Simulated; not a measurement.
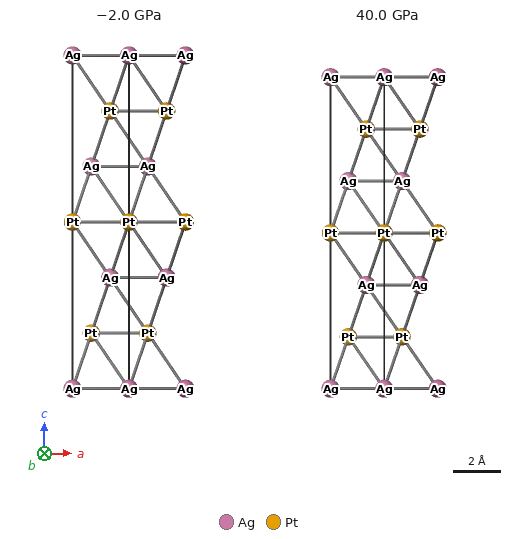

Crystalline AgPt (set up in R-3m), relaxed (cell and atoms) at several target pressures. The picture shows the first and the last member. A ball-and-stick model of the conventional cell (3 times the calculation's cell), repeated 2 × 1 × 1 with one cell outlined, seen along the b axis. Lengths and directions refer to the drawn axes.

Computed with an electronic-structure code: DFT PBE, scalar-relativistic, plane waves, PAW. Settings: plane-wave cutoff 420 eV; k-point mesh 18 × 18 × 18; occupations gaussian; smearing width 0.1 eV; no spin polarisation; cell and atoms relaxed; force threshold 0.008 eV/Å.

```csv
pressure (GPa),volume (Å³/atom),a (Å),c (Å)
−2.0,16.632,2.825,14.437
0.0,16.423,2.814,14.365
2.0,16.228,2.804,14.296
5.0,15.962,2.791,14.196
10.0,?,?,?
20.0,14.944,2.736,13.827
40.0,14.022,2.683,13.493
```

Fill in the missing row.

Answer. Murnaghan's form V = V₀(1 + B′P/B₀)^(−1/B′), with V₀ = 16.423 Å³ from the row at zero pressure, fits the other rows with B₀ = 164 GPa and B′ = 5.14 (largest miss 0.005 Å³). At 10.0 GPa it gives 16.423 × (1 + 5.14 × 10.0/164)^(−1/5.14) = 15.575 Å³ per atom. The calculation gives 15.576 Å³/atom (a = 2.771 Å, c = 14.058 Å). The estimate is 0.001 Å³/atom too low. From the first member to the last: Ag–Pt 2.907 → 2.731 Å, Pt–Pt 2.825 → 2.683 Å, Ag–Ag 2.825 → 2.683 Å.

The whole series:

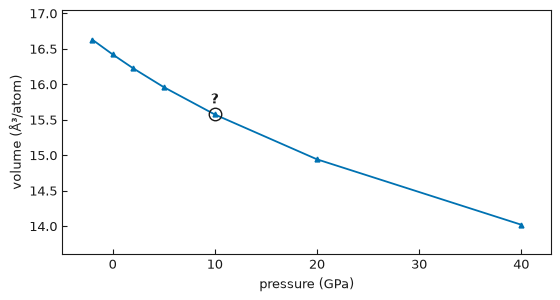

Timing: 7 of the runs behind this (inputs of 2 atoms) took 79 s to 1.9 min of wall time each (median 98 s), on one thread of Intel Xeon Platinum 8259CL (Skylake/Cascade Lake), where recorded. For example: PBE cell relaxation, 95 s. Some hosts were shared, and the program was a development build.
